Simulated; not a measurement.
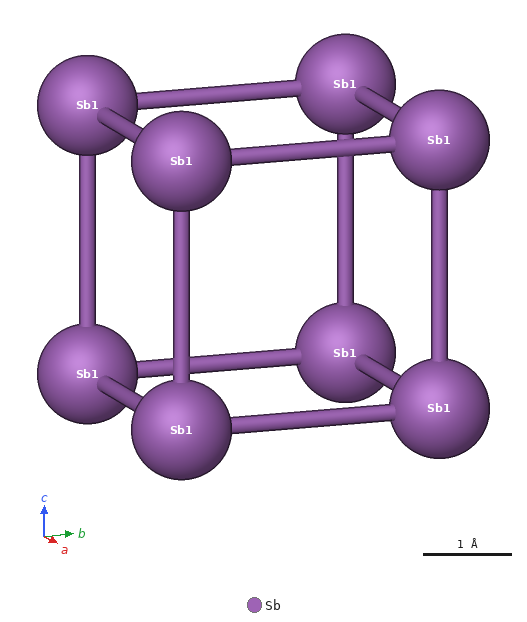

Figure 1. The structure (ball-and-stick view of the cell of the calculation, seen slightly off an axis; atoms are numbered from 1 in the order of the input). An atom can appear more than once, as a periodic image. Near neighbours in the periodic cell (some may lie outside the picture): Sb has 6 Sb at 3.10 to 3.16 Å.

**Two runs on Sb**

System: Sb (1 atom in the cell).
Method of run A: DFT r2SCAN, scalar-relativistic, plane waves, PAW, no spin polarisation.

The structure derives from an entry of the Crystallography Open Database. Text and figures count atoms from 1; the logs count them from 0 in places.

## Input file, run A
```yaml
crystal:
  lattice:
    - [3.0968, 0.0, 0.0]
    - [0.0, 3.16, 0.0]
    - [0.0, 0.0, 3.16]
  atoms:
    - { symbol: Sb, position: [0.0, 0.0, 0.0] }
basis:
  ecutwfc: 500
kpoints:
  mp_grid: { grid: [16, 16, 16] }
hamiltonian:
  xc: r2scan
scf:
  occupations: { method: gaussian, width: 0.15 }
output:
  forces: true
  stress: true
  eigenvalues: true
```

Launched with:
```bash
dft run input.yaml --threads 1 --pin off --max-ram 2560MiB --backend cpu --events-out ev --progress --plain --runs-dir out
```

Hardware: 1 thread of Oxide Virtual Turin-like (Zen 5), 32 GiB of memory available, shared host.

## Output, shortened to warnings, some set-up lines, iterations and results (run A)
```
Basis set: ecut = 500 eV, 775 PW (Γ), exchange–correlation on 96×96×96 points (64 copies of the dense FFT grid, shifted against one another)
Symmetry: 16 space group operations
k-points: 405 of 4096
Initial density: superposition of atomic densities (neutral atoms: chi_scale 0, normalization atom), corrected by the library's trained network
[...]
SCF iter   1: F=—  HF=-6499.045588 eV  |F-HF|=—  |Δ(HF+E_count)|=         —  Δρ=4.76e-3  dr2=2.37e-3  dr2_τ=2.55e-4  ethr=1.77e-3  ⟨swp⟩=5.1  Hψ=28473  notcnv=0
SCF iter   2: F=—  HF=-6499.050110 eV  |F-HF|=—  |Δ(HF+E_count)|=   4.52e-3  Δρ=2.81e-3  dr2=9.23e-4  dr2_τ=2.15e-5  ethr=1.58e-5  ⟨swp⟩=2.0  Hψ=9225  notcnv=0  defer=29
SCF iter   3: F=—  HF=-6499.050473 eV  |F-HF|=—  |Δ(HF+E_count)|=   3.63e-4  Δρ=2.00e-4  dr2=8.49e-6  dr2_τ=1.34e-6  ethr=6.15e-6  ⟨swp⟩=2.0  Hψ=5423  notcnv=0  defer=29
SCF iter   4: F=—  HF=-6499.050482 eV  |F-HF|=—  |Δ(HF+E_count)|=   8.66e-6  Δρ=4.43e-5  dr2=7.13e-7  dr2_τ=8.69e-9  ethr=5.66e-8  ⟨swp⟩=2.6  Hψ=7079  notcnv=0  defer=29
SCF iter   5: F=-6499.050482 eV  HF=-6499.050482 eV  |F-HF|=4.26e-8  |Δ(HF+E_count)|=   9.24e-7  Δρ=1.37e-5  dr2=6.78e-8  dr2_τ=8.21e-10  ethr=4.75e-9  ⟨swp⟩=2.6  Hψ=6981  …
SCF iter   6: F=-6499.050482 eV  HF=-6499.050482 eV  |F-HF|=1.36e-11  |Δ(HF+E_count)|=   2.09e-8  Δρ=2.00e-6  dr2=2.19e-9  dr2_τ=9.72e-11  ethr=4.52e-10  ⟨swp⟩=5.4  Hψ=24468  …
SCF 1 converged in 6 iterations: F = -6499.050482 eV  dr2 = 2.19e-9
SCF converged after 6 iterations
Free energy (F): -6499.050482 eV
Harris-Foulkes:  -6499.050482 eV  (|F-HF|=1.36e-11)
Internal energy: -6499.045454 eV  (E = F + TS)
E sigma→0 (E₀):  -6499.047968 eV
Entropy (-TS):   -0.005029 eV (-5.029 meV/atom)
Fermi energy:    9.350913 eV
--- Per-component energies (eV) ---
  E_band       = -185.095821
  E_kinetic    = 205.138165
  E_local      = -1598.118443  (includes V_loc(G=0)·N_el)
  E_nonlocal   = 362.786392
  E_hartree    = 723.312580
  E_xc         = -126.759503
  E_vxc        = -102.005042  (∫ρ·V_xc dr)
  E_paw        = -4601.756427  (= ΣΔE_a)
  E_vpaw       = -506.438531  (= ΣTr[D̂ρ^β])
  E_aug_tail   = -0.000001  (compensation charges beyond the density's cutoff)
  E_vtau       = 6.918368  (kinetic-family band-sum trace: ∫τ·v_τ [+ j·A + Jᵃ·Aᵃ] dr)
  E_ewald      = -1464.154254
  E_core_change = 0.506037  (= ΣΔE_core)
  E_smearing   = -0.005029  (= −TS)
  E_closure    = -0.000000  (closes the sum)
  Σ components = -6499.050482   (vs F -6499.050482, Δ=0.00e0)
--- Forces (eV/Å), atoms counted from 1 ---
  atom   1  Sb    -0.00000000     0.00000000     0.00000000
  max |Σ_I F_I| component: 3.70e-32 eV/Å
--- Stress (GPa, compression-positive) ---
       -1.559978      -0.000000       0.000000
        0.000000      -3.385787       0.000000
        0.000000       0.000000      -3.385787
  P = ⅓ Tr σ = -2.7772 GPa (-27.772 kbar)
```

Run B used a changed input.

## The two runs side by side

```tsv
quantity	run A	run B
outcome	converged	converged
free energy per atom (eV)	−6499.0505	−6499.0214
energy per atom, smearing taken to zero (eV)	−6499.0480	−6499.0184
gap on the mesh (eV)	0.00	0.00
pressure (GPa)	−2.78	−4.50
volume per atom (Å³)	30.92	32.19
largest force (eV/Å)	0.000	0.000
SCF iterations	6	6
irreducible k-points	405	405
plane waves at Γ	775	807
wall time (shared host)	14 s	16 s
```

What was changed in the input?

The change (lines with − go, lines with + come):
```diff
-    - [3.0968, 0.0, 0.0]
+    - [3.2232, 0.0, 0.0]
```

With the same functional and potentials, run B lies 29.1 meV per atom higher. The pressure goes from −2.78 to −4.50 GPa. The volume per atom goes from 30.92 to 32.19 Å³. The number of SCF iterations is the same. The plane waves at Γ go from 775 to 807.

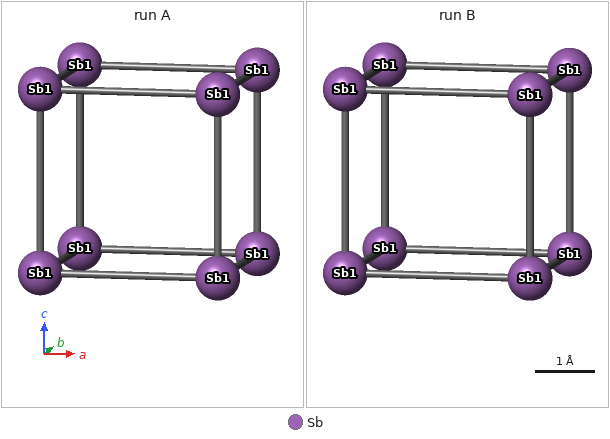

Figure 2. The two input geometries at one scale (ball-and-stick view of the cell of the calculation, seen slightly off an axis). The atoms keep their places relative to the cell (all moves are under 0.005 Å). The volume changes by +4.1 %, with a 3.097 → 3.223 Å (+4.1 %), b = c stay at 3.160 Å. Among the contacts that change: Sb1–Sb1 3.097 → 3.223 Å.

## Output, shortened to warnings, some set-up lines, iterations and results (run B)
```
Basis set: ecut = 500 eV, 807 PW (Γ), exchange–correlation on 96×96×96 points (64 copies of the dense FFT grid, shifted against one another)
Symmetry: 16 space group operations
k-points: 405 of 4096
Initial density: superposition of atomic densities (neutral atoms: chi_scale 0, normalization atom), corrected by the library's trained network
[...]
SCF iter   1: F=—  HF=-6499.017847 eV  |F-HF|=—  |Δ(HF+E_count)|=         —  Δρ=4.65e-3  dr2=2.33e-3  dr2_τ=2.47e-4  ethr=1.77e-3  ⟨swp⟩=5.1  Hψ=28460  notcnv=0
SCF iter   2: F=—  HF=-6499.021033 eV  |F-HF|=—  |Δ(HF+E_count)|=   3.19e-3  Δρ=2.71e-3  dr2=8.74e-4  dr2_τ=2.14e-5  ethr=1.56e-5  ⟨swp⟩=2.0  Hψ=9124  notcnv=0  defer=11
SCF iter   3: F=—  HF=-6499.021386 eV  |F-HF|=—  |Δ(HF+E_count)|=   3.53e-4  Δρ=2.04e-4  dr2=7.22e-6  dr2_τ=1.35e-6  ethr=5.83e-6  ⟨swp⟩=2.0  Hψ=5374  notcnv=0  defer=11
SCF iter   4: F=—  HF=-6499.021394 eV  |F-HF|=—  |Δ(HF+E_count)|=   7.70e-6  Δρ=4.04e-5  dr2=6.25e-7  dr2_τ=8.76e-9  ethr=4.81e-8  ⟨swp⟩=2.8  Hψ=7725  notcnv=0  defer=11
SCF iter   5: F=—  HF=-6499.021394 eV  |F-HF|=—  |Δ(HF+E_count)|=   6.88e-7  Δρ=2.09e-5  dr2=1.45e-7  dr2_τ=1.30e-9  ethr=4.17e-9  ⟨swp⟩=2.3  Hψ=7462  notcnv=0  defer=11
SCF iter   6: F=-6499.021394 eV  HF=-6499.021394 eV  |F-HF|=2.43e-9  |Δ(HF+E_count)|=   7.72e-8  Δρ=3.33e-6  dr2=5.79e-9  dr2_τ=1.32e-10  ethr=6.67e-10  ⟨swp⟩=7.4  Hψ=23005  …
SCF 1 converged in 6 iterations: F = -6499.021394 eV  dr2 = 5.79e-9
SCF converged after 6 iterations
Free energy (F): -6499.021394 eV
Harris-Foulkes:  -6499.021394 eV  (|F-HF|=2.43e-9)
Internal energy: -6499.015490 eV  (E = F + TS)
E sigma→0 (E₀):  -6499.018442 eV
Entropy (-TS):   -0.005904 eV (-5.904 meV/atom)
Fermi energy:    8.764785 eV
--- Per-component energies (eV) ---
  E_band       = -192.946224
  E_kinetic    = 204.560209
  E_local      = -1628.476941  (includes V_loc(G=0)·N_el)
  E_nonlocal   = 362.625233
  E_hartree    = 734.626948
  E_xc         = -126.470481
  E_vxc        = -101.618777  (∫ρ·V_xc dr)
  E_paw        = -4601.619989  (= ΣΔE_a)
  E_vpaw       = -506.209453  (= ΣTr[D̂ρ^β])
  E_aug_tail   = -0.000001  (compensation charges beyond the density's cutoff)
  E_vtau       = 6.923343  (kinetic-family band-sum trace: ∫τ·v_τ [+ j·A + Jᵃ·Aᵃ] dr)
  E_ewald      = -1444.766506
  E_core_change = 0.506037  (= ΣΔE_core)
  E_smearing   = -0.005904  (= −TS)
  E_closure    = 0.000000  (closes the sum)
  Σ components = -6499.021394   (vs F -6499.021394, Δ=0.00e0)
--- Forces (eV/Å), atoms counted from 1 ---
  atom   1  Sb    -0.00000000     0.00000000     0.00000000
  max |Σ_I F_I| component: 2.47e-32 eV/Å
--- Stress (GPa, compression-positive) ---
       -5.578996       0.000000       0.000000
        0.000000      -3.958062       0.000000
        0.000000       0.000000      -3.958062
  P = ⅓ Tr σ = -4.4984 GPa (-44.984 kbar)
```
